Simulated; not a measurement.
Consider ZrH.

Space group P4_2/mmc.

```
CELL_PARAMETERS angstrom
3.24279 0.00000 0.00000
0.00000 3.24279 0.00000
0.00000 0.00000 4.94800
ATOMIC_POSITIONS crystal
Zr 0.00000 0.50000 0.00000
Zr 0.50000 0.00000 0.50000
H 0.00000 0.00000 0.75000
H 0.00000 0.00000 0.25000
```

The calculation used DFT PBE, scalar-relativistic, plane waves, PAW.

> Which states lie at the band edges, or at the Fermi level if it is a metal?

The calculation finds no gap at the Fermi level. The states at the Fermi level: Zr 4d (90 %) by Löwdin projection on a minimal orbital set; in space Zr about 90 % and H about 10 %.

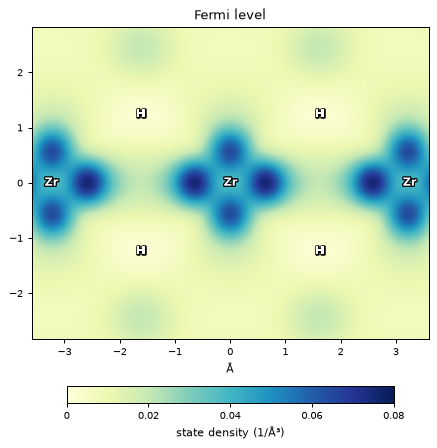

Computed densities of these states (window −0.25 to +0.25 eV about the Fermi level) on the (010) plane of the conventional cell.

In a PAW calculation such maps are meaningful between the atoms, not at the nuclei.

Of two timed runs behind this (inputs of 4 atoms), the shorter took 9.7 s of wall time and the longer 50 s, on one thread of Arm Neoverse N1. The hosts were shared, so the times are rough. The program was a development build.
